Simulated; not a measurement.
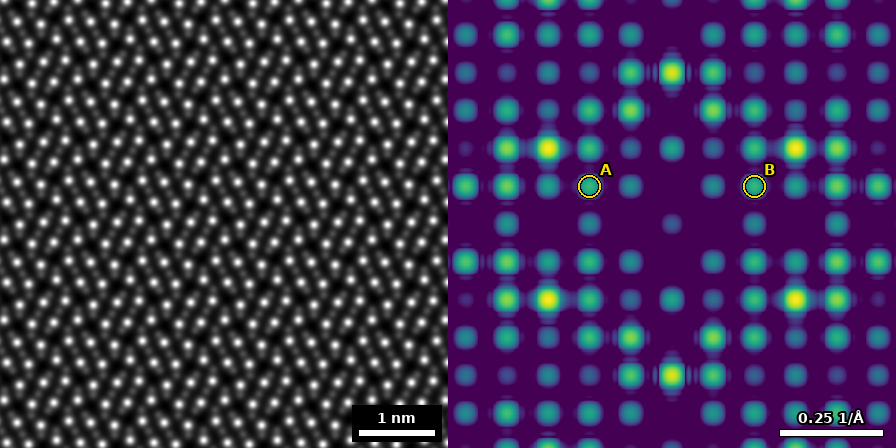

iDPC-like image of Hf3N4 (Pnma, No. 62) along [010]. Simulated as the projected potential of neutral atoms (B = 0.5 Å²) blurred by a 0.71 Å probe, the thin-sample limit of integrated differential phase contrast. The display is stretched by a gamma of 0.8; percentages refer to the linear signal. Structure used: the geometry relaxed with DFT PBE, scalar-relativistic, plane waves, PAW.

The right panel is the modulus of the image's Fourier transform on a logarithmic scale.

a = 9.854 Å, b = 3.251 Å, c = 10.741 Å, α = 90.00°, β = 90.00°, γ = 90.00°

Index the marked spots and give their plane spacings (the zone axis points at the viewer; indices equivalent by symmetry, or all signs reversed, are as good).

A: (-2 0 -1), d = 4.48 Å; B: (2 0 -1), d = 4.48 Å. A and B enclose 131°, and every spot obeys the zone law hu + kv + lw = 0 for [010].

Cost: the PBE cell relaxation behind this (28 atoms in its input) took 4.2 min (wall time) on 4 threads of Intel Xeon Platinum 8259CL (Skylake/Cascade Lake), with a peak memory of 3.6 GiB. The host was shared with other jobs. The program was a development build.
